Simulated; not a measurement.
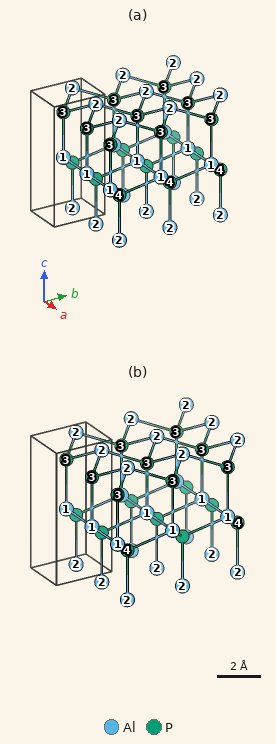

The structure of a crystal of AlP (a generated structure, set up in P6_3mc) (coarse preliminary run) before (top) and after (bottom) a relaxation, at one scale.

Style: ball-and-stick. Shown: the cell of the calculation, repeated 3 × 3 × 1 with one cell outlined, slightly off an axis.

Case: Ga → Al, N → P on all its sites, cell and atoms relaxed.

Computed with DFT r2SCAN, scalar-relativistic, plane waves, PAW.

The input:
```yaml
crystal:
  lattice:
    - [3.5448729784, 0.0, 0.0]
    - [-1.7724364892, 3.0699500525, 0.0]
    - [0.0, 0.0, 5.772724985]
  atoms:
    - { symbol: Al, position: [0.6666666667, 0.3333333333, 0.4991072756] }
    - { symbol: Al, position: [0.3333333333, 0.6666666667, 0.9991072756] }
    - { symbol: P, position: [0.6666666667, 0.3333333333, 0.8758927244] }
    - { symbol: P, position: [0.3333333333, 0.6666666667, 0.3758927244] }
basis:
  ecutwfc: 500
kpoints:
  mp_grid: { grid: [6, 6, 4] }
hamiltonian:
  xc: r2scan
scf:
  occupations: { method: gaussian, width: 0.1 }
output:
  forces: true
  stress: true
  eigenvalues: true
relax:
  adjacent_minimum: "off"
  f_tol: 0.05
  max_steps: 60
  cell: { stress_tol: 0.5 }
```

Launched with:
```bash
dft run input.yaml --threads 1 --pin off --max-ram 2560MiB --backend cpu --events-out ev --progress --plain --runs-dir out
```

Question: Describe what moved and what it gained.

Answer: The largest moves relative to the cell, 0.007 Å, are those of Al1, Al2, P3 and P4. P3 goes along −c. Largest moves by element: P 0.007 Å, Al 0.007 Å. The drawn cell changes as follows: a = b 3.545 → 3.866 Å (+9.1 %), c 5.773 → 6.351 Å (+10.0 %); the volume changes by +30.9 %. Some distances before and after: Al1–P3 2.175 → 2.379 Å, Al1–P4 2.167 → 2.370 Å. The space group stays P6_3mc (No. 186). After 4 accepted moves (5 points after the start) the energy has fallen by 2.024 eV per cell of the calculation. The largest force component goes from 0.054 to 0.008 eV/Å. The pressure goes from 41.57 to 0.05 GPa. At 1 point the geometry stayed and the basis and grid were re-selected for the new cell (energy shift of 1.5 meV per cell of the calculation at most each time).

The r2SCAN cell relaxation behind this (4 atoms in its input) took 37 s of wall time on one thread of Arm Neoverse V1, with a peak memory of 0.51 GiB. The host was shared, so the time is rough. The program was a development build.
